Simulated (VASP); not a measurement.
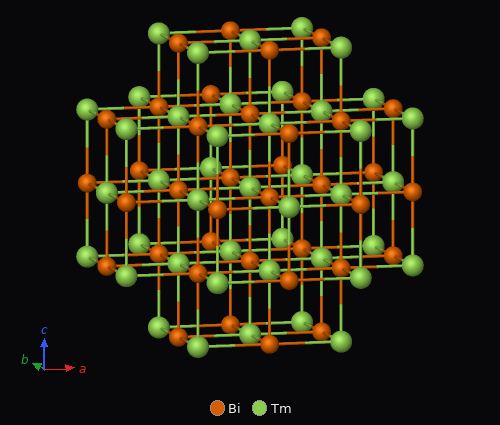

TmBi (space group Fm-3m, No. 225). Coordinates: a cell listed in the Materials Project, as set up for an electronic-structure calculation.

Bonds are taken as Bi–Tm below 3.5 Å; no other contact counts. The graph is simplified in the usual way: terminal and isolated atoms are pruned, two-connected atoms become edges.

> What kind of net remains, and which atoms are its nodes?

A uninodal 6-connected, three-periodic net: Bi and Tm are 6-connected nodes.

> Name the underlying net.

It is the pcu net, known from NaCl, ReO3 and the B-X framework of perovskite.

> Is the net interpenetrated?

It is a single net, without interpenetration.

> Give the point symbol of each node (shortest cycle at each angle).

Bi and Tm: 4¹²·6³.

Run time: the PBE single point behind this (2 atoms in its input) took 3.1 min of wall time on one MPI rank of Intel Xeon Platinum 8488C (Sapphire Rapids). Command: `mpirun -np 1 vasp_std > vasp.out`. The host was shared with other jobs, which can slow a run.
